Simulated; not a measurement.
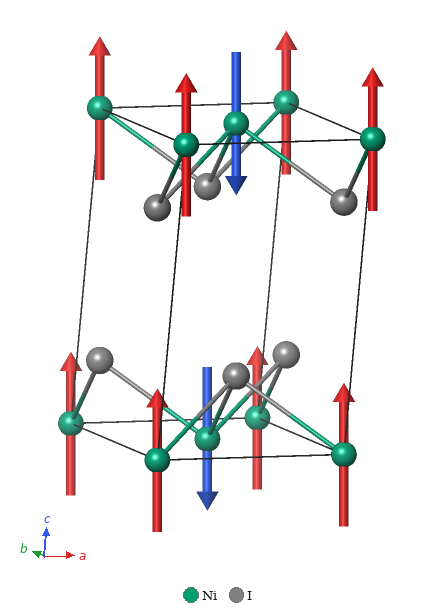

The figure gives a ball-and-stick picture of the atoms, viewed slightly off an axis. Atoms at the boundary of the cell (the run's own, in a reduced setting) (the box) are drawn once for each face, edge or corner they touch. Arrows are the site magnetic moments above 0.25 μB (those induced on non-metal atoms are left out); longer means larger, and red and blue are up and down (without spin-orbit coupling the axis itself is arbitrary).

This is the state reached for NiI2. Computed with an electronic-structure code, DFT LDA+U, scalar-relativistic, plane waves, PAW. Settings: 420 eV cutoff, k-points about 0.41 Å⁻¹ apart, Gaussian smearing of 0.05 eV, U_eff = 7.20 eV on Ni d, collinear spins.

### Name the magnetic order and give the moments.

Antiferromagnetic (within this cell). Site moments: 1 Ni +1.4 μB and 1 Ni −1.4 μB. The net spin moment of the whole cell is 0.0 μB.

Its origin is a structure as deposited in the Crystallography Open Database. Earlier steps of the study, as a rule a relaxation of our own, may have changed the cell and positions, so they can lie some per cent off the listed ones. It was the input of a calculation with the program.

The LDA+U single point behind this (6 atoms in its input) needed 56 s of wall time on 4 threads of Arm Neoverse V2, with a peak memory of 1.9 GiB. The command was `dft run input.yaml --threads 4 --pin off --max-ram 9216MiB --backend cpu --events-out ev --progress --plain --runs-dir out`. The host was shared, so the time is rough. The program was a development build.
